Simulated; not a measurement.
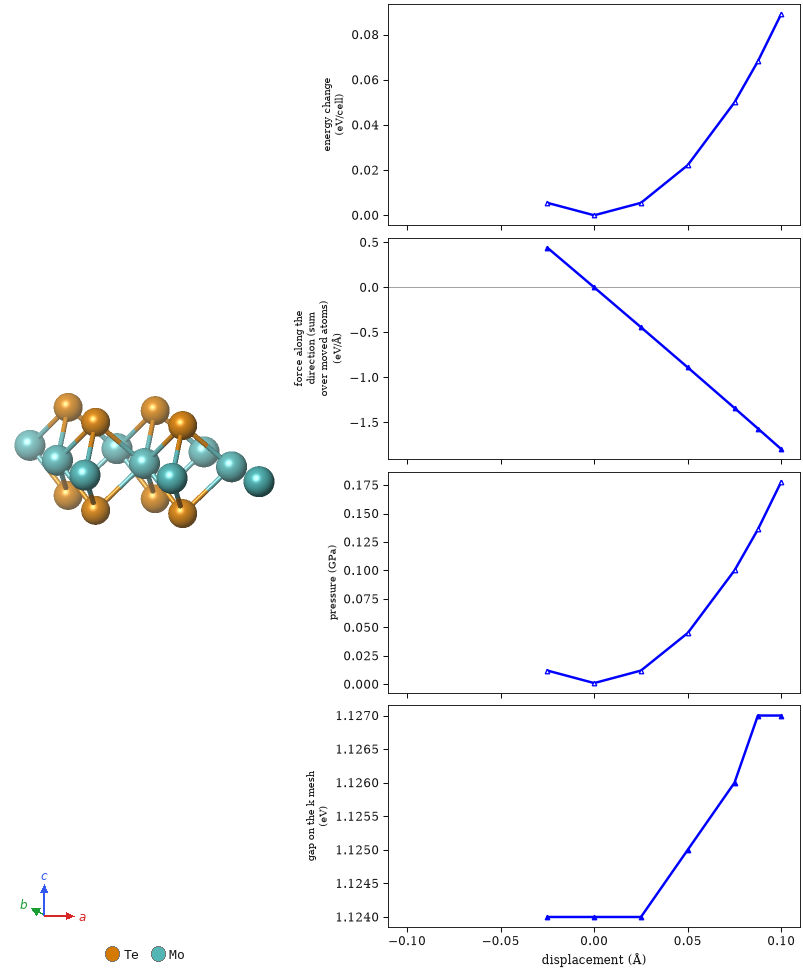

The plot gives the computed energy change, force along the direction (sum over moved atoms), pressure and gap on the k mesh against displacement for Te₂Mo, space group P-6m2 (No. 187). The slab (repeated in the plane, vacuum cut away) is drawn beside the plot.

Structure:
```xyz
3
Lattice="3.5602 0.0000 0.0000 -1.7801 3.0833 0.0000 0.0000 0.0000 17.5241" Properties=species:S:1:pos:R:3 pbc="T T T"
Te    0.0000    2.0555   15.7341
Te    0.0000    2.0555    1.7900
Mo    0.0000    0.0000    0.0000
```

Computed with an electronic-structure code: all atoms of one element of a crystal moved along a line, all else fixed, by plane-wave density functional theory with PAW datasets, free energies less that of the undisturbed cell, pressure positive in compression; scalar-relativistic. Level: r2SCAN, no spin polarisation.

- wave cutoff: 500 eV
- k mesh: 12×12×2
- occupations: Gaussian
- smearing width: 0.05 eV
- k shift: (0, 0, 0) (mesh steps)
- start: as given
- moved element: Te
- direction: (0, −0.7541, 0.6567) (Cartesian unit vector)

The points at displacement −0.1000 Å, −0.0750 Å and −0.0500 Å are left out of the plot. What values does the calculation give there?

```tsv
displacement (Å)	energy change (eV/cell)	force along the direction (sum over moved atoms) (eV/Å)	pressure (GPa)	gap on the k mesh (eV)
-0.1000	0.0878	1.75	0.172	1.128
-0.0750	0.0494	1.32	0.097	1.126
-0.0500	0.0220	0.88	0.044	1.125
```

Limits of the calculation: reference crystal is not relaxed.

Time and hardware: 10 of the runs behind this (r2SCAN single point; inputs of 3 atoms) took 19 to 55 s of wall time each (median 37 s), on one thread of Intel Xeon 6975P-C (Granite Rapids) or virtual AMD Turin (Zen 5). Launch command: `dft run input.yaml --threads 1 --pin off --max-ram 2560MiB --backend cpu --events-out ev --progress --plain --runs-dir out`. The hosts were shared, so the times are rough. The program was a development build.
